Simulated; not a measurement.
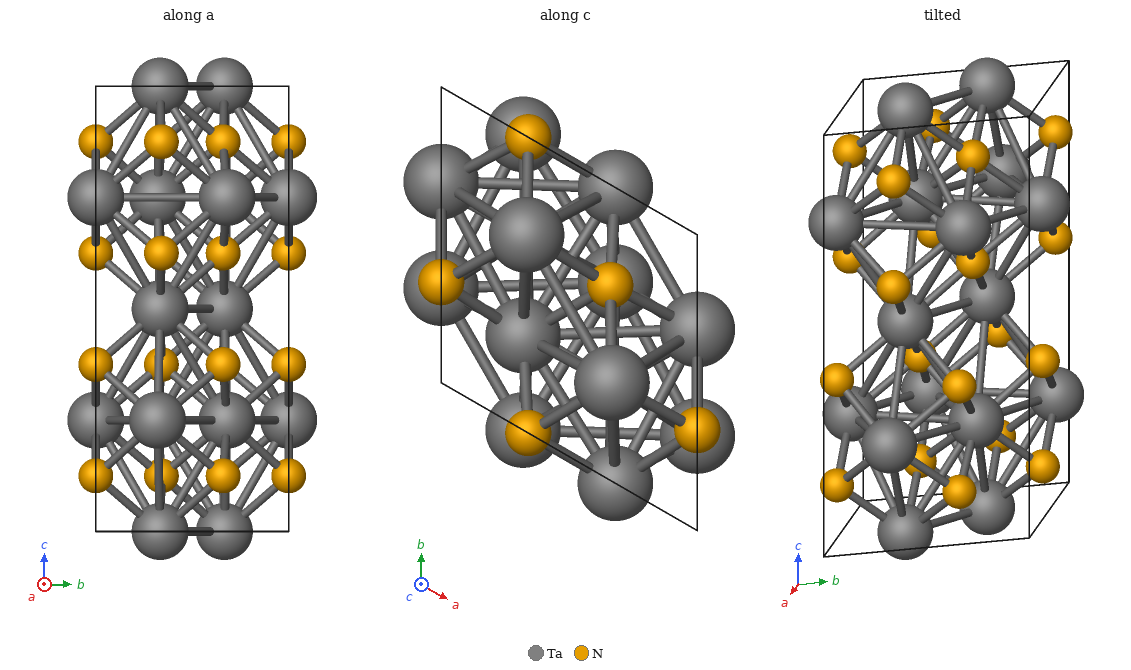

A ball-and-stick rendering, viewed along the a axis, along the c axis and slightly off an axis. Lines trace the edges of the conventional unit cell. Cell: a = 5.176 Å, b = 5.176 Å, c = 10.353 Å, α = 90.00°, β = 90.00°, γ = 120.00°.

Caption:

- This is Ta5N6.
- The structure has P6_3/mcm (No. 193) symmetry and a primitive hexagonal lattice.
- Atoms per cell: 22 (10 Ta, 12 N).
- Neighbours within bonding distance: Ta 15 to 16 (mean 15.6) and N 5.

The structure was taken from a structure as deposited in the Crystallography Open Database. Earlier steps of the study may have refined or changed the cell and positions. The program was used for an electronic-structure calculation on it.

At this level of theory the cell isn't at rest (compressed, at 9 GPa and force components up to 0.9 eV/Å), so its distances can differ from those at equilibrium, the more so the softer the solid.

Cost: the run behind this (22 atoms in its input) took 34 s of wall time on one thread of Intel Xeon Platinum 8259CL (Skylake/Cascade Lake), with a peak memory of 0.75 GiB. The host was shared, so the time is rough. The program was a development build.
